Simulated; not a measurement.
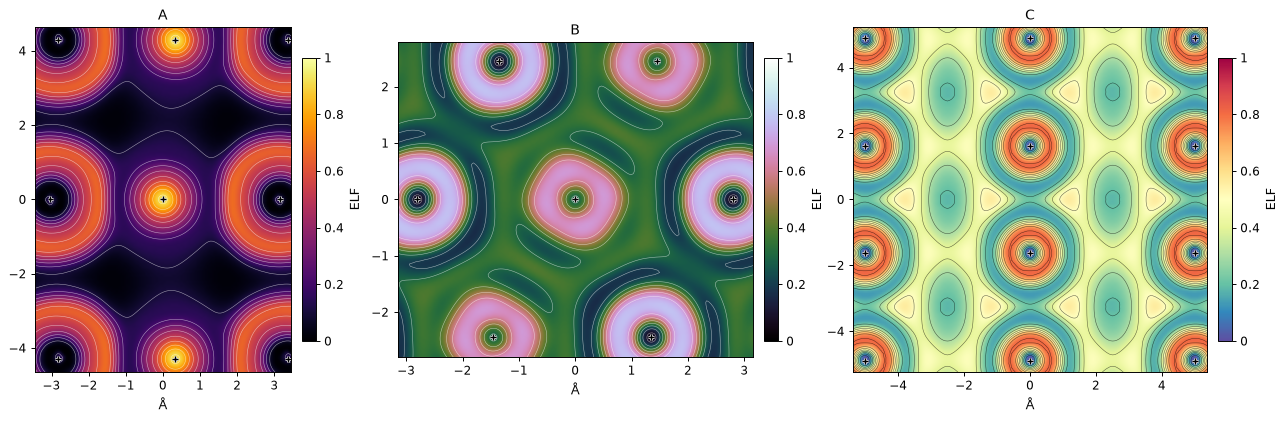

The electron localisation function of 3 systems, each on a plane through atoms (crosses mark nuclei in the plane).

Method: DFT, PBE, PAW with the program's default frozen-core files, scalar-relativistic.

System 1: Zr, the (100) plane of the conventional cell. Space group R-3m; changed on purpose from its base cell (equal xy, yz and zx shear strains of +4 %, PAW files); computed pressure about −3 GPa in this cell.

```yaml
crystal:
  lattice:
    - [3.54760, 0.00000, -3.54760]
    - [-3.54760, 3.54760, 0.00000]
    - [1.88240, 1.88240, 1.88240]
  atoms:
    - { symbol: Zr, position: [0.00000, 0.00000, 0.00000] }
    - { symbol: Zr, position: [0.66667, 0.33333, 0.33333] }
    - { symbol: Zr, position: [0.33333, 0.66667, 0.66667] }
```

System 2: NbIr, the (111) plane of the conventional cell. Space group C2/m; changed on purpose from its base cell (equal xy, yz and zx shear strains of -1 %, PAW files); computed pressure about 7 GPa in this cell; computed without spin polarisation.

System 3: CdTe, the (101) plane of the conventional cell. Space group Cmcm; a structure from a database of computed crystals, not necessarily the ambient phase; changed on purpose from its base cell (zz strain of -1 %, PAW files).

```
Cd Te
1.0
     6.13058    0.00000    0.00000
     0.00000    6.18922    0.00000
     0.00000    0.00000    6.02975
Cd Te
4 4
Direct
  0.00000 0.72297 0.75000
  0.50000 0.22297 0.75000
  0.00000 0.27703 0.25000
  0.50000 0.77703 0.25000
  0.00000 0.23386 0.75000
  0.50000 0.73386 0.75000
  0.00000 0.76614 0.25000
  0.50000 0.26614 0.25000
```

Q: Which map belongs to which system?

A: Panel A is system 3, CdTe: the plane holds Cd and Te. Cd–Te (3.03 Å): the ELF peaks at about 0.65 in the valence shell of Te, 1.2 Å from its nucleus, and drops to about 0.15 between the two atoms. Panel B is system 2, NbIr: the plane holds Nb and Ir. Nb–Nb (2.85 Å): the ELF is about 0.25 at the midpoint; no shared electron pair shows on this line. Panel C is system 1, Zr: the plane holds Zr. Zr–Zr (3.26 Å): the ELF is about 0.20 at the midpoint; no shared electron pair shows on this line.

Timing: 3 timed runs behind this took 8.7 to 30 s of wall time each, on one thread of Arm Neoverse V1 or Arm Neoverse V2. Launch command of the longest: `dft run input.yaml --threads 1 --pin off --max-ram 4096MiB --backend cpu --events-out ev --progress --plain --runs-dir out`. The hosts were shared with other jobs. The program was a development build.
